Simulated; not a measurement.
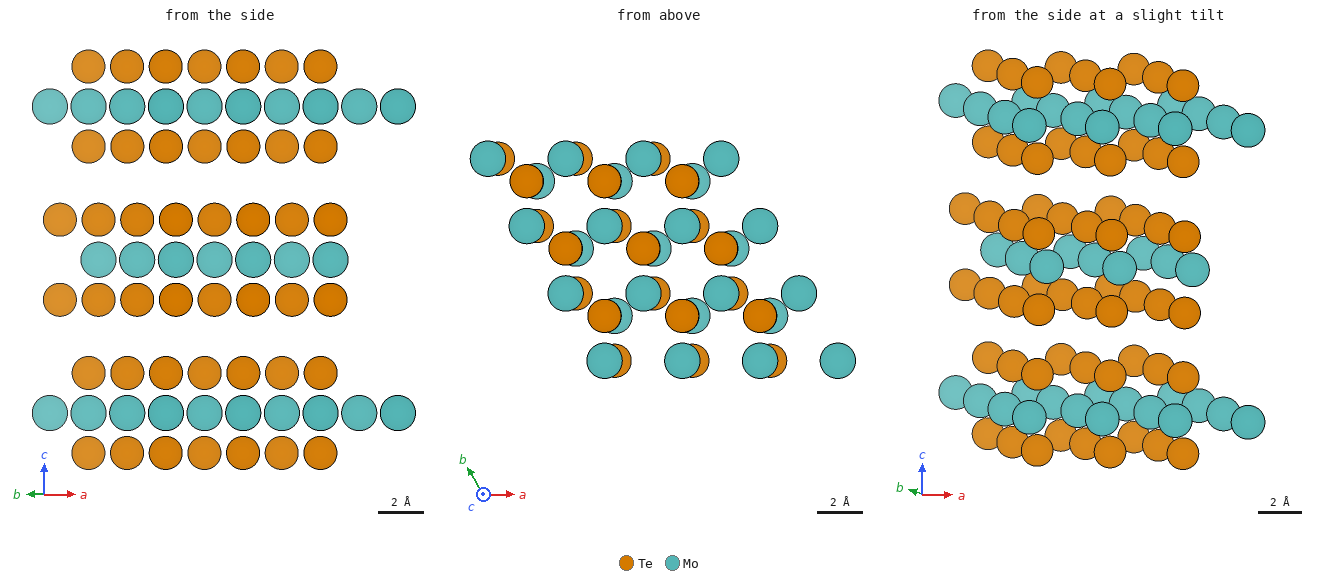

A spheres-only picture of a periodic slab, seen from the side, from above and from the side at a slight tilt. The surface normal points up in side views; the vacuum is left out. 3×3 cells are drawn in the plane, with atoms at the edges repeated.

The cell holds 6 Te, 3 Mo.

### Name the terminations.

The top face ends in Te, the bottom face in Te. The two faces are alike.

### How far apart are the outermost atoms along the normal?

About 17 Å from the lowest to the highest atom.

### Write the layer sequence, upper face first.

Nine planes: Te / Mo / Te / Te / Mo / Te / Te / Mo / Te.

Starting structure: a structure listed in the Materials Project. The cell was then strained or its atoms displaced on purpose. It was run through an electronic-structure code as a DFT input.

The LDA single point behind this (9 atoms in its input) took 45 s of wall time on 2 threads of Intel Xeon 6975P-C (Granite Rapids), with a peak memory of 1.5 GiB. The host was shared, so the time is rough. The program was a development build.
